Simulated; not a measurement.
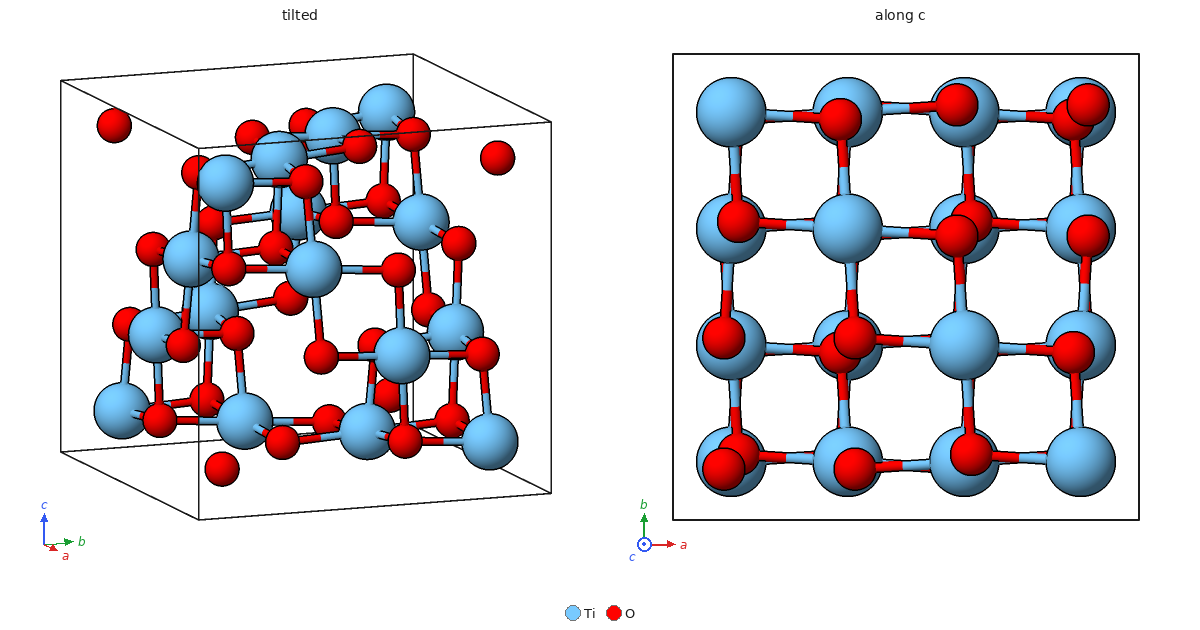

The image is a ball-and-stick drawing of a crystal, viewed slightly off an axis and along the c axis. The edges of the conventional unit cell are marked. Cell: a = 8.357 Å, b = 8.357 Å, c = 8.357 Å, α = 90.00°, β = 90.00°, γ = 90.00°.

What does the picture show?

- Its composition is TiO2.
- Space group: Fd-3m (No. 227). Lattice: face-centred cubic.
- Atoms per cell: 48 (16 Ti, 32 O).
- The coordination shell of Ti holds six O in a distorted octahedral arrangement at about 2.0 Å. About every O there are three Ti in a trigonal pyramidal arrangement at about 2.0 Å. Some metal-metal contacts may not be counted.
- The bonds build a three-dimensional framework.

It derives from a structure listed in the Materials Project. Relaxation method: DFT r2SCAN, scalar-relativistic, plane waves, PAW.

Run time: the r2SCAN cell relaxation behind this (12 atoms in its input) took 48 s of wall time on 2 threads of AMD EPYC 7R43 (Zen 3), with a peak memory of 0.97 GiB. The host was shared, and the program was a development build.
